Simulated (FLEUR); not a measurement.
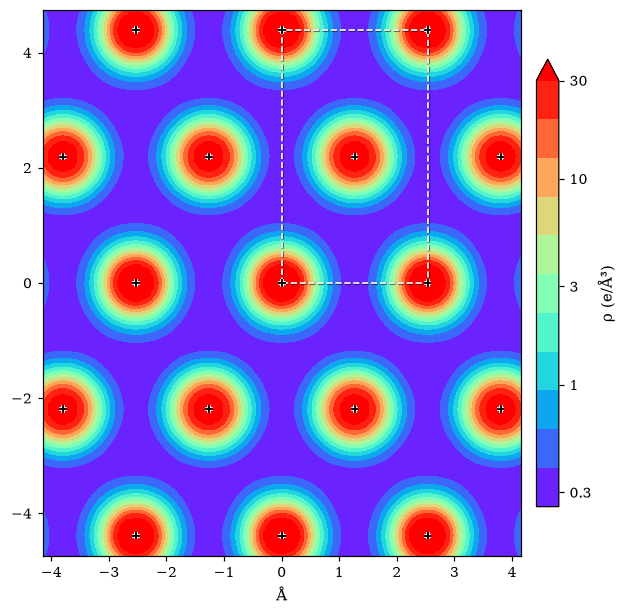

The electron density on a plane through atoms (crosses mark nuclei in the plane).

All numbers below come from FLEUR, Kohn-Sham DFT of a periodic cell, PBE, all-electron.

Candidates:
A. TiAl, a = 3.18 Å, b = 3.18 Å, c = 3.18 Å, α = 90.00°, β = 90.00°, γ = 90.00°. Space group Pm-3m; a cell that goes back to a database of computed crystals (as listed there, or changed since), not necessarily the ambient phase.
B. FeNi, a = 2.53 Å, b = 2.53 Å, c = 3.58 Å, α = 90.00°, β = 90.00°, γ = 90.00°. Space group P4/mmm; spin-polarised.
C. TiO₂, a = 3.78 Å, b = 3.78 Å, c = 9.51 Å, α = 90.00°, β = 90.00°, γ = 90.00°. Space group I4₁/amd.

Question: Which candidate gave the map?

Answer: Candidate B: FeNi on the (101̄) plane of the conventional cell, which holds Ni and Fe. Fe–Ni (2.53 Å): the density is about 0.31 e/Å³ at the midpoint. Ni–Ni (2.53 Å): the density is about 0.31 e/Å³ at the midpoint.

Time and hardware: 3 timed runs behind this (PBE single point; inputs of 2 to 6 atoms) took 36 s to 15 min of wall time each, on one thread of Arm Neoverse V1 or Arm Neoverse V2. Launch command: `inpgen -f crystal.txt -profile fastHighL; fleur_MPI`. The hosts were shared, so the times are rough.
